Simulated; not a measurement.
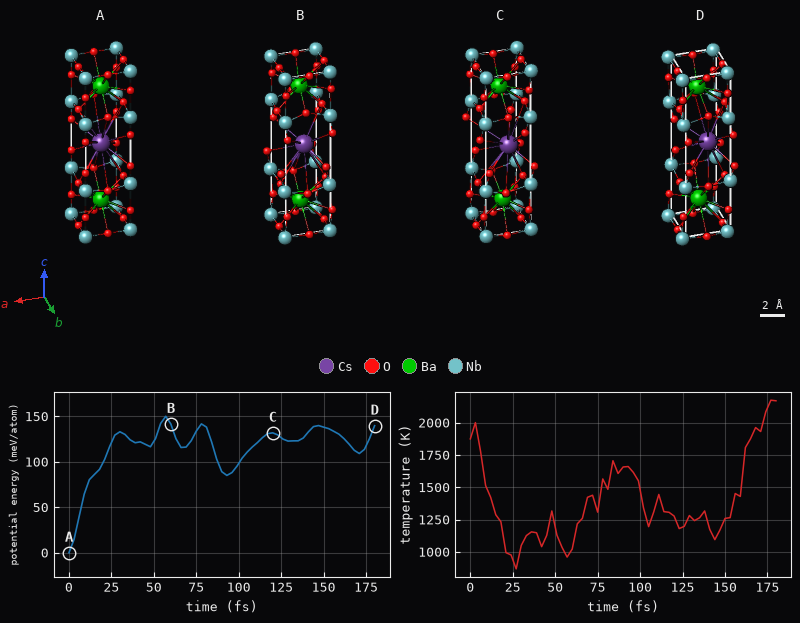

First-principles dynamics of a 16-atom cell of CsBa$_{2}$Nb$_{3}$O$_{10}$ (set up in P4/mmm), 180 fs long. Frames (A at 0 fs, B at 60 fs, C at 120 fs, D at 180 fs) and the history of the run. Style: ball-and-stick. Shown: the simulation cell, from a free direction. Bonds to atoms that aren't drawn are left out.

All numbers below come from an electronic-structure code, DFT, PAW plane waves, PBE. Settings: plane-wave cutoff 420 eV; k-point mesh 4 × 4 × 1; Fermi-Dirac smearing 0.1 eV; Langevin thermostat (NVT); set temperature 2000 K; time step 3 fs.

**Describe the run.**

In the second half of the run the atoms are, in the root-mean-square, this far from where they began (common drift taken out): Cs 0.68 Å, O 0.30 Å, Ba 0.19 Å, Nb 0.18 Å. The run lasts only 180 fs, too short to tell vibration from diffusion. The mean temperature in the second half is 1484 K (standard deviation 317 K). The potential energy in the second half lies on average 121 meV per atom above the first frame.

Cost: 3.9 min on 2 threads of AMD EPYC 9R45 96-Core Processor (Zen 5), on a shared host, peak memory 0.83 GiB.
